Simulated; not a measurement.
A periodic structure is given below.

```
CELL_PARAMETERS angstrom
2.55619 0.00000 0.00000
0.00000 3.61500 0.00000
0.00000 0.00000 2.55619
ATOMIC_POSITIONS crystal
Cu 0.50000 0.50000 0.20599
Cu 0.00000 0.00000 0.79401
```

### What would you see if this were drawn?

The element is copper. Its lattice is primitive orthorhombic, its space group Pmmn (No. 59). The cell holds two atoms. Cu is coordinated by twelve Cu at 2.45 to 2.68 Å. The bonds build a three-dimensional framework.

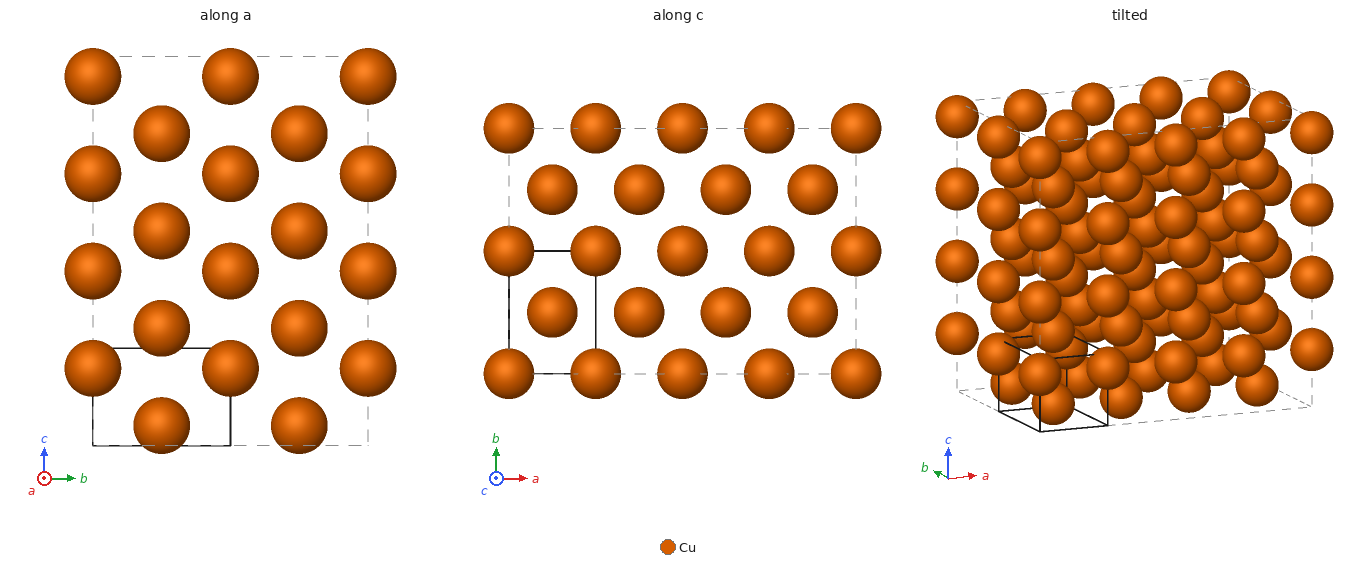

Crystal structure, spheres-only style, seen along the a axis, along the c axis and slightly off an axis. The solid frame is a single conventional unit cell within a 4×2×4 block.

Provenance: a structure as deposited in the Crystallography Open Database. The cell was then strained or its atoms displaced on purpose. The program was used for an electronic-structure calculation on it.

At this level of theory the run's own cell isn't at rest (stretched, at -5 GPa and force components up to 0.7 eV/Å), so its distances can differ from those at equilibrium, the more so the softer the solid.

Cost: the PBEsol single point behind this (2 atoms in its input) took 3.9 s of wall time on 2 threads of AMD EPYC 9R45 (Zen 5), with a peak memory of 0.66 GiB. Launch command: `dft run input.yaml --threads 2 --pin off --max-ram 5120MiB --backend cpu --events-out ev --progress --plain --runs-dir out`. The host was shared, so the time is rough. The program was a development build.
